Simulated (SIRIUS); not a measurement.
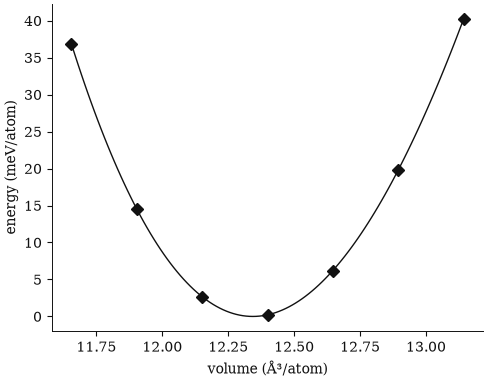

The figure shows the energy against volume.

Computed with SIRIUS 7.10.0: plane-wave DFT, no spin polarisation; energies at scaled volumes of the given cell, shape and fractions fixed, counted from the fit's minimum, third-order Birch-Murnaghan fit. Level: PBEsol.

> For which of these solids was it computed?
A. TiAl, P4/mmm (No. 123)
B. SiRu, Pm-3m (No. 221)
C. GaP, F-43m (No. 216)

B, SiRu: energy from 0.20 meV/atom to 40.23 meV/atom, V0 12.34 Å³/atom, B0 278 GPa. The others give: GaP, energy from 0.18 meV/atom to 20.76 meV/atom, V0 20.12 Å³/atom, B0 84.6 GPa; TiAl, energy from 0.21 meV/atom to 48.71 meV/atom, V0 15.78 Å³/atom, B0 121 GPa.

For TiAl, limits of the calculation: the atomic fractions, and in a volume scan the shape, are frozen while scaling, which makes layered, chain and framework solids too stiff.

Cost: 3 timed runs behind this (PBEsol equation of state; inputs of 2 atoms) needed 3.3 to 5.8 min of wall time each, on one thread of Arm Neoverse V1 or Arm Neoverse V2. The hosts were shared with other jobs, which can slow a run.
